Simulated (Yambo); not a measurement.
System: rocksalt PbTe, space group Fm-3m (No. 225), 2 atoms in the primitive cell; cubic a = 6.462 Å. Starting point: PBE, PseudoDojo 0.4 SR PBE stringent, no spin polarisation, no spin-orbit coupling, 4×4×4 k mesh, 1225 eV cutoff, fixed occupations (Yambo 5.3.0). Many-body step: HF with cutoff of exchange and Vxc 90 Ry.

In PBE the smallest gap over these k points is 0.74 eV, with direct gaps of 0.74 eV at L, 2.03 eV at W and 5.42 eV at Γ.

**What does HF give?**

Over the k points that were corrected, the smallest gap goes from 0.74 eV in PBE (direct at L) to 4.60 eV in HF (direct at L), a change of +3.86 eV (+524 %). Counted from the valence top, the lowest empty level moves by +3.86 eV at L, +4.15 eV at W and +5.28 eV at Γ; over the 8 points that were corrected the shifts run from +3.86 to +5.28 eV: a spread of 1.42 eV on a mean of 4.32 eV, so one scissor shift doesn't describe this level. The top filled level also moves against the valence top, by −1.84 eV at X. Down to 4.5 eV under the top, the filled levels drop by about 0.58 eV more for each eV of depth, so the valence band is stretched by about 58 %.

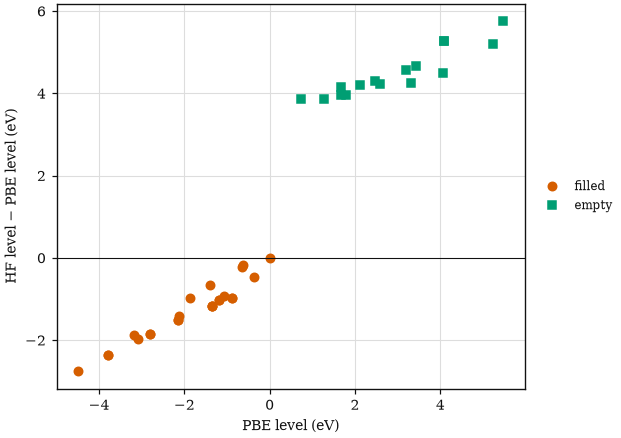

Change of each level from PBE to HF against its PBE energy, both sets counted from their own valence top.

| k point | PBE direct gap (eV) | HF direct gap (eV) |
| --- | --- | --- |
| L | 0.74 | 4.60 |
| W | 2.03 | 6.66 |
| Γ | 5.42 | 11.88 |

Hartree-Fock has no screening and overstates gaps by far. The k mesh is coarse (spacing up to 0.42 Å⁻¹), so the values aren't converged. Spin-orbit coupling is left out, which matters for Pb and Te.

Run time: the Yambo run behind this (2 atoms in its input) needed 26 s of wall time on one thread of Arm Neoverse V1. The host was shared with other jobs. The ground-state run before it isn't counted.
